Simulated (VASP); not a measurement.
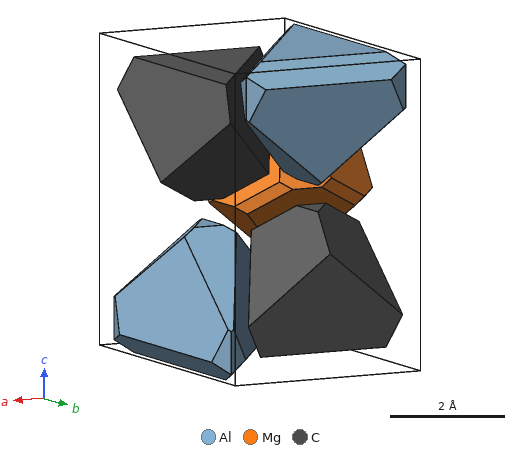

Computed Voronoi cells of the atoms in the unit cell of MgAl2C2 (space group P-3m1 (No. 164), a = 3.369 Å, b = 3.369 Å, c = 5.742 Å, α = 90.00°, β = 90.00°, γ = 120.00°), coloured by the element inside, shrunk a little to part them. Origin: the geometry relaxed with VASP Kohn-Sham DFT of a periodic cell, PBE with D3, VASP PAW PBE potentials, soft in VASP.

```csv
site,Wyckoff,x,y,z
Al,2d,0.6667,0.3333,0.1499
Mg,1b,0.0000,0.0000,0.5000
C,2d,0.6667,0.3333,0.7684
```

Question: Rank the elements by the mean volume of their Voronoi cells.

Answer: Mg: 13.6 Å³ per atom, 24 % of the volume; Al: 11.3 Å³ per atom, 40 % of the volume; C: 10.1 Å³ per atom, 36 % of the volume. The partition uses no radii, so it reflects positions alone and not ionic sizes.

The PBE+D3 cell relaxation behind this (5 atoms in its input) took 48 s on one MPI rank of Intel Xeon 6975P-C (Granite Rapids). The command was `mpirun -np 1 vasp_std > vasp.out`. The host was shared with other jobs.
